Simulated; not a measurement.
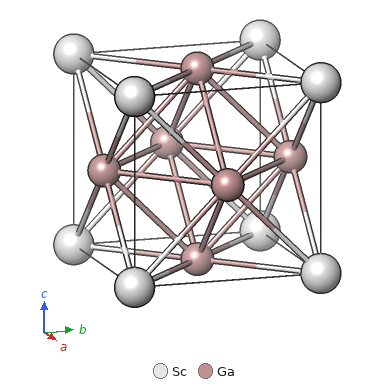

Shown here is a ball-and-stick view of the crystal, taken slightly off an axis. The conventional unit cell is drawn as a box.

What is the formula unit?

Answer. ScGa₃. The cell holds 1 Sc, 3 Ga, counting shared atoms by their share.

Lattice type?

Answer. Primitive cubic.

Give the prototype.

Answer. Cu₃Au (L1₂) type.

Provenance: a structure as deposited in the Crystallography Open Database. Earlier steps of the study may have refined or changed the cell and positions. It went into a calculation with the program.

The PBE single point behind this needed 1.6 s of wall time on one thread of Intel Xeon Platinum 8259CL (Skylake/Cascade Lake). Shared host; development build.
